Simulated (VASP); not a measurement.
System: ZnS, space group P6_3mc (No. 186), 8 atoms in the cell.

```
Zn S
1.0
     3.82270    0.00000    0.00000
    -1.91135    3.31056    0.00000
     0.00000    0.00000   12.52000
Zn S
4 4
Direct
  0.66667 0.33333 0.75000
  0.33333 0.66667 0.25000
  0.00000 0.00000 0.50000
  0.00000 0.00000 0.00000
  0.66667 0.33333 0.93750
  0.33333 0.66667 0.43750
  0.00000 0.00000 0.68750
  0.00000 0.00000 0.18750
```

Computed with VASP 6.6.1: BLYP, VASP PAW PBE potentials, release 64 (Zn, S), no spin polarisation, no spin-orbit coupling, 8×8×3 k mesh, 520 eV cutoff.

What will the band structure and density of states look like? The path is Γ–M–K–Γ–A–L–H–A|L–M|K–H.

A semiconductor. The gap along this path is 2.14 eV and direct: both edges lie at Γ. Two bands meet at the valence-band top at Γ: it is doubly degenerate (spin aside). The next level lies only 0.04 eV lower. The top valence band spans 1.6 eV and the lowest conduction band 2.5 eV. The direct gaps are 4.84 eV at L, 2.14 eV at Γ and 3.13 eV at A.

The PAW data sets were made with another functional. LDA, GGA and most meta-GGA functionals understate gaps.

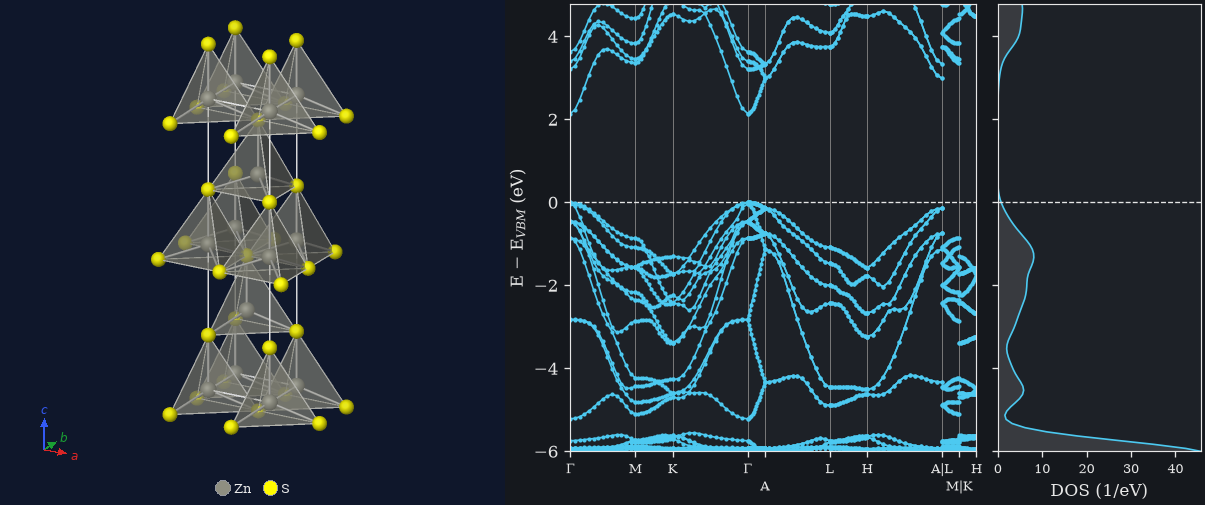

Band structure and density of states, beside the structure. Energies are counted from the top of the valence band. The DOS curve is built from the levels of the k mesh with Gaussians 0.55 eV wide, which also blur the band edges; ripples of that width can come from the mesh.

Cost: the BLYP band structure behind this (8 atoms in its input) took 7.6 min (wall time) on one MPI rank of AMD EPYC 9R14 (Zen 4). Command: `mpirun -np 1 vasp_std > vasp.out`. The host was shared, so the time is rough.
